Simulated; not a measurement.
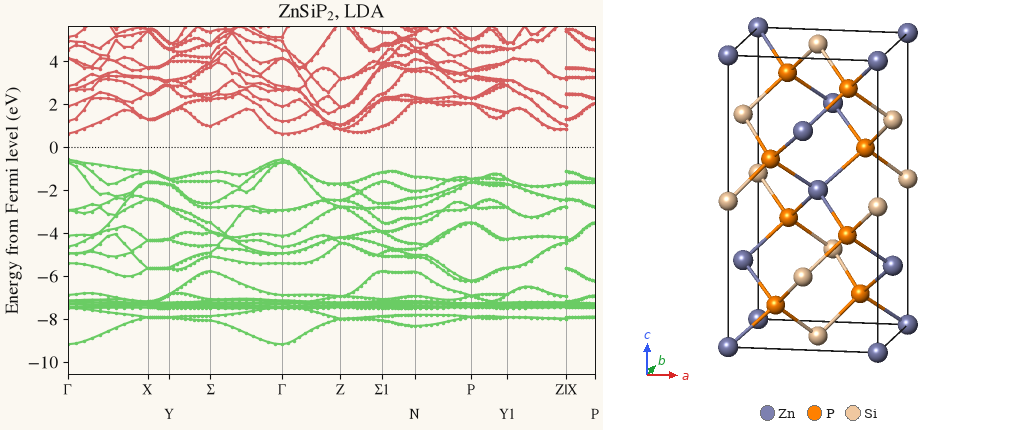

Band structure, beside the structure. Energies are counted from the Fermi level.

System: chalcopyrite-type ZnSiP$_{2}$, space group I-42d, 8 atoms in the primitive cell.

```cif
data_structure
_symmetry_space_group_name_H-M 'P 1'
_symmetry_Int_Tables_number 1
_cell_length_a 6.4645
_cell_length_b 6.4645
_cell_length_c 6.4645
_cell_angle_alpha 130.885
_cell_angle_beta 130.885
_cell_angle_gamma 71.996
_cell_volume 151.01
loop_
_atom_site_label
_atom_site_type_symbol
_atom_site_fract_x
_atom_site_fract_y
_atom_site_fract_z
_atom_site_occupancy
Zn1 Zn 0.75000 0.25000 0.50000 1
Zn2 Zn 0.00000 0.00000 0.00000 1
P1 P 0.14230 0.62500 0.01730 1
P2 P 0.60770 0.12500 0.98270 1
P3 P 0.87500 0.85770 0.48270 1
P4 P 0.37500 0.39230 0.51730 1
Si1 Si 0.25000 0.75000 0.50000 1
Si2 Si 0.50000 0.50000 0.00000 1
```

Method: LDA, built-in PAW, no spin polarisation, no spin-orbit coupling, 5×5×5 k mesh, 420 eV cutoff, Fermi-Dirac smearing of 0.05 eV.

Q: What does the band structure say about the gap?

A: A semiconductor. The gap along this path is 1.19 eV and direct: both edges lie at Γ.

The PAW data sets were made with another functional. LDA, GGA and most meta-GGA functionals understate gaps. The cell is a database's computed one. In reduced coordinates of the cell that was run, X is (0, 0, 0.5), Y is (−0.132, 0.132, 0.5), Σ is (−0.316, 0.316, 0.316), Z is (0.5, 0.5, −0.5), Σ1 is (0.316, 0.684, −0.316), N is (0, 0.5, 0), P is (0.25, 0.25, 0.25) and Y1 is (0.5, 0.5, −0.132).

Run time: the LDA band structure behind this (8 atoms in its input) took 16 s on 4 threads of Arm Neoverse V1, with a peak memory of 0.7 GiB. The command was `dft run input.yaml --threads 4 --pin off --max-ram 11264MiB --backend cpu --events-out ev --progress --plain --runs-dir out`. The host was shared, so the time is rough. The program was a development build.
